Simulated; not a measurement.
System: Si, space group Fmmm (No. 69), 4 atoms in the primitive cell. The cell is scaled at fixed shape and fractional positions; at the middle volume, a = 5.35 Å, b = 5.24 Å, c = 3.60 Å, α = 71.86°, β = 68.44°, γ = 39.71°. Level of theory: LDA, built-in PAW, no spin polarisation, no spin-orbit coupling, 8×8×8 k mesh, 420 eV cutoff, Fermi-Dirac smearing of 0.05 eV.

It is a metal. At 14.96 Å³/atom some levels near the Fermi level are Γ single above at +1.28 eV, L single above at +0.25 eV and Γ single below at −1.40 eV (named by k point, degeneracy and side).

Question: How does each level move against the Fermi level from 14.06 Å³/atom to 15.86 Å³/atom?

Answer: Γ single above goes from +1.02 to +1.50 eV, L single above goes from +0.09 to +0.38 eV and Γ single below goes from −1.21 to −1.58 eV.

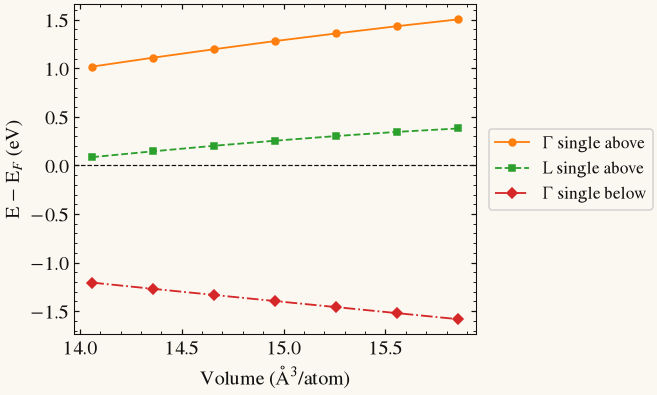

Levels at named k points against volume, from the Fermi level of each run. Each is named by its point, its degeneracy (spin aside) and its side of the Fermi level at the middle volume, where it is the nearest level on that side.

| volume | Γ single above (eV) | L single above (eV) | Γ single below (eV) |
| --- | --- | --- | --- |
| 14.06 Å³/atom | 1.02 | 0.09 | −1.21 |
| 14.36 Å³/atom | 1.11 | 0.14 | −1.27 |
| 14.66 Å³/atom | 1.20 | 0.20 | −1.33 |
| 14.96 Å³/atom | 1.28 | 0.25 | −1.40 |
| 15.26 Å³/atom | 1.36 | 0.30 | −1.46 |
| 15.56 Å³/atom | 1.43 | 0.34 | −1.52 |
| 15.86 Å³/atom | 1.50 | 0.38 | −1.58 |

The PAW data sets were made with another functional. This isn't the form of Si at room conditions, which is diamond. The Fermi level is that of this mesh and smearing. The pressure runs from 7 to −6 GPa along the series.

Wall times with 4 atoms in the input: LDA single point (6 runs), 1 to 1.5 s each; LDA band structure, 3.1 s. They ran on 2 threads of Intel Xeon 6975P-C (Granite Rapids). Launch command: `dft run input.yaml --threads 2 --pin off --max-ram 5632MiB --backend cpu --events-out ev --progress --plain --runs-dir out`. The times give a sense of scale, and aren't a controlled comparison. The hosts were shared with other jobs. The program was a development build.
